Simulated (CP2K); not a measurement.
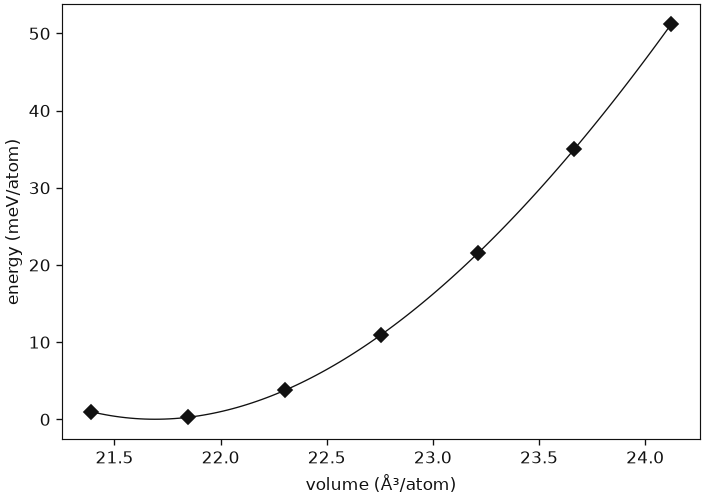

The figure shows the energy against volume.

How it was computed, with CP2K 2026.2: DFT in Gaussian orbitals with a plane-wave density, no spin polarisation; energies at scaled volumes of the given cell, shape and fractions fixed, counted from the fit's minimum, third-order Birch-Murnaghan fit. Level: LDA.

> For which of these solids was it computed?
A. ZnSe, F-43m (No. 216)
B. HgTe, F-43m (No. 216)
C. As, Pm-3m (No. 221)

A, ZnSe: energy from 0.25 meV/atom to 51.19 meV/atom, V0 21.69 Å³/atom, B0 73.3 GPa. The others give: HgTe, energy from 0.02 meV/atom to 34.05 meV/atom, V0 33.81 Å³/atom, B0 46.7 GPa; As, energy from 0.13 meV/atom to 45.97 meV/atom, V0 19.07 Å³/atom, B0 93 GPa.

For HgTe, limits of the calculation: spin-orbit coupling left out, heavy elements.

Timing: 3 timed runs behind this (LDA equation of state) took 41 s to 3.1 min of wall time each, on 1 to 2 threads of Arm Neoverse V2. The hosts were shared with other jobs, which can slow a run.
